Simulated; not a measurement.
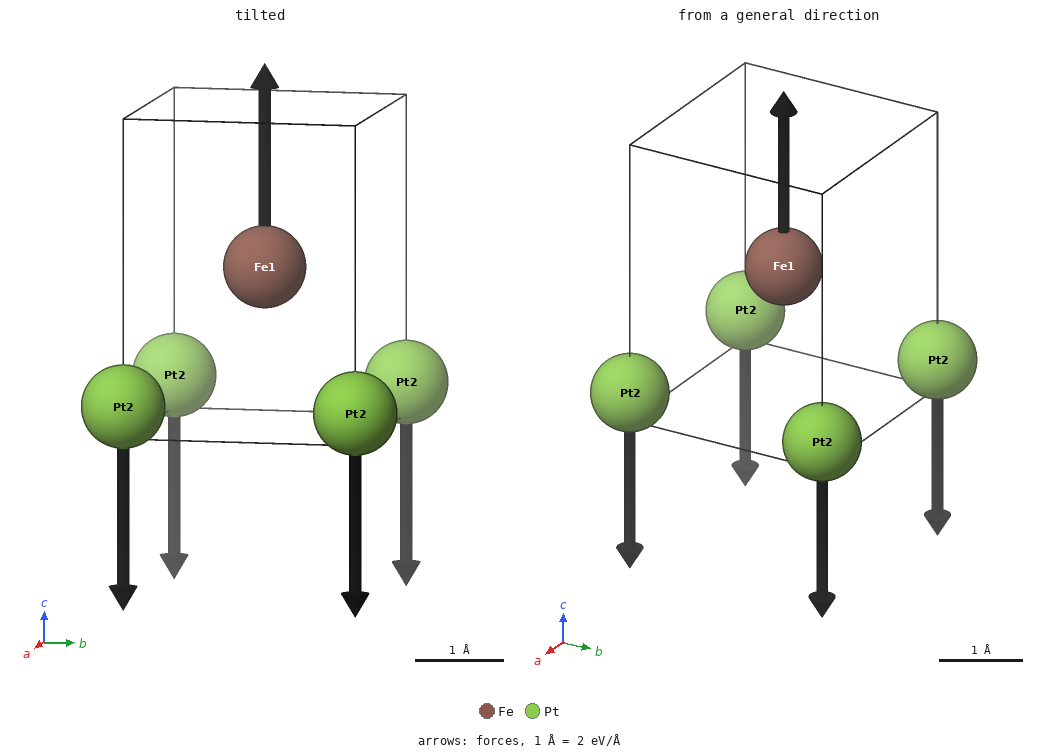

Shown here is a spheres-only view of the crystal, taken slightly off an axis and from a general direction. The lines enclose the simulation cell; boundary atoms appear with their images. The arrows are the computed forces on the atoms.

System: FePt. The numbers come from DFT PBE, scalar-relativistic, plane waves, PAW, using E_cut = 420 eV, an 18×18×14 sampling of the Brillouin zone, Gaussian smearing of 0.15 eV, collinear spins.

Q: Would an optimiser stop at this geometry?

A: No. The atoms still feel forces of up to about 3.8 eV/Å, far above a usual threshold of 0.01 to 0.03 eV/Å.

Q: Identify the atom with the maximum force.

A: Fe1 and Pt2, about 3.8 eV/Å.

Source of the structure: a structure as deposited in the Crystallography Open Database. The cell was then strained or its atoms displaced on purpose. The program was used for an electronic-structure calculation on it.

Run time: the PBE single point behind this (2 atoms in its input) took 90 s of wall time on one thread of virtual AMD Turin (Zen 5), with a peak memory of 0.79 GiB. The host was shared, and the program was a development build.
